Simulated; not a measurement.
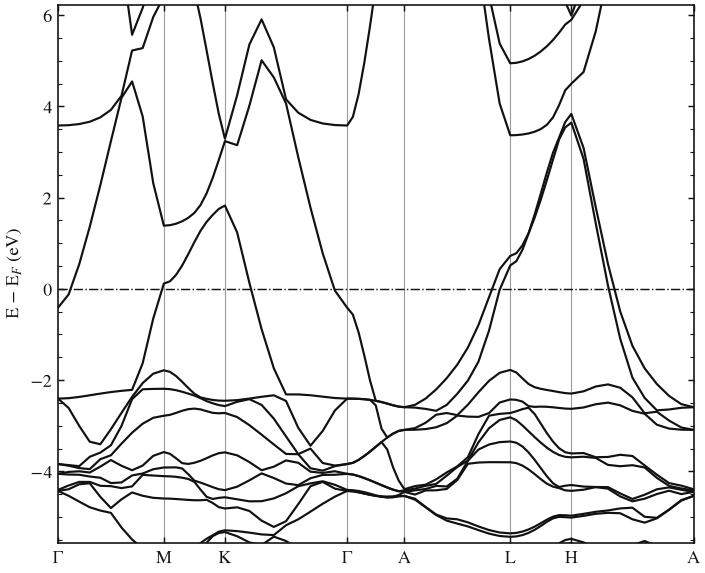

What does this figure show?

Band structure of AuAg, space group P-6m2 (No. 187), 2 atoms in the cell (a = 2.935 Å, c = 4.697 Å (hexagonal axes)). PBEsol, all-electron LAPW, no spin polarisation, no spin-orbit coupling, 10×10×6 k mesh, Fermi-Dirac smearing of 0.05 eV. Energies are counted from the Fermi level. The path runs straight from each named point to the next.

A metal: 2 bands cross the Fermi level along this path. At H the nearest levels lie 2.29 eV below and 3.65 eV above the Fermi level.

Spin-orbit coupling is left out, which matters for Au. The cell is at −5 GPa in this functional. The cell comes from a database of computed structures, and whether it is the stable form of this composition wasn't checked. Bands are joined in order of energy, so crossings between the computed points show as kinks or gaps.

Time and hardware: the PBEsol band structure behind this (2 atoms in its input) took 38 s of wall time on one thread of Arm Neoverse V2, with a peak memory of 0.38 GiB. The host was shared, so the time is rough. The program was a development build.
